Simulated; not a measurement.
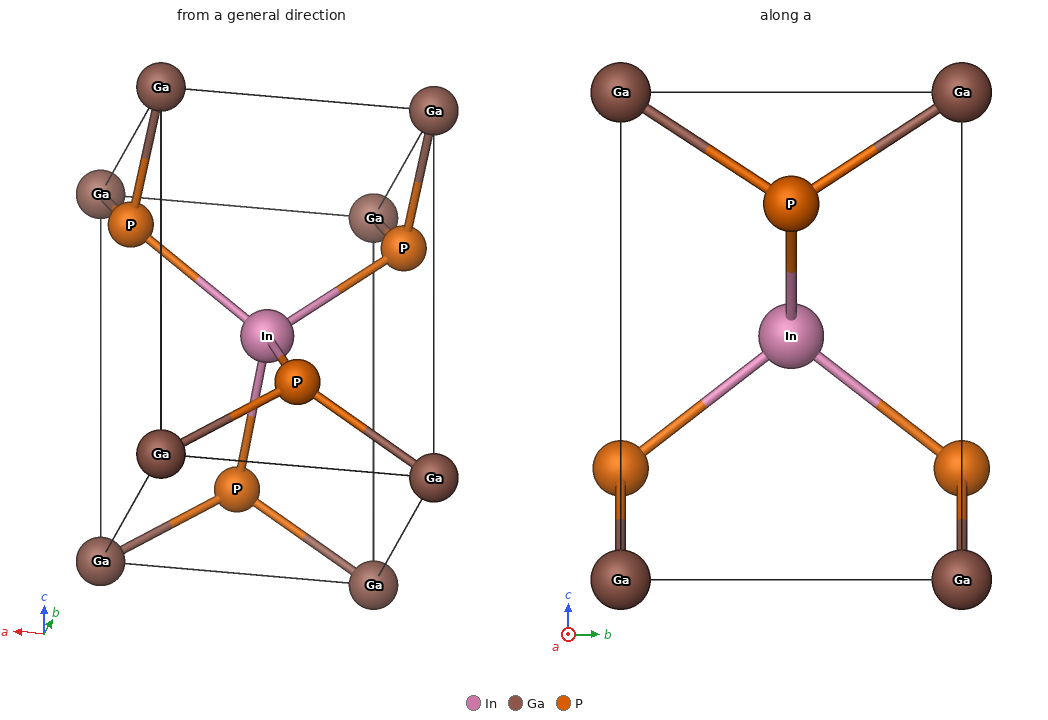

Ball-and-stick representation of a periodic structure, projected from a general direction and along the a axis. The edges of the conventional unit cell are marked.

Unit-cell dimensions: a = 4.003 Å, b = 4.003 Å, c = 5.718 Å, α = 90.00°, β = 90.00°, γ = 90.00°.

Sticks mark Ga–P up to 2.98 Å, In–P up to 3.19 Å (cut-off distances).

What ratio of elements does the structure have?

Answer. InGaP2. The cell holds 1 In, 1 Ga, 2 P, counting shared atoms by their share.

Which space group does it belong to?

Answer. P-4m2 (No. 115), with In on 1c, Ga on 1a and P on 2g.

Does the bonding give isolated units, chains, sheets or a framework?

Answer. The bonds build a three-dimensional framework.

The initial geometry was a structure listed in the Materials Project, with elements exchanged, so it need not be a known form of the compound. A relaxation with the program, DFT r2SCAN, scalar-relativistic, plane waves, PAW gave the geometry drawn.

The r2SCAN cell relaxation behind this (8 atoms in its input) took 2.2 min (wall time) on one thread of Arm Neoverse V2, with a peak memory of 0.88 GiB. The host was shared, and the program was a development build.
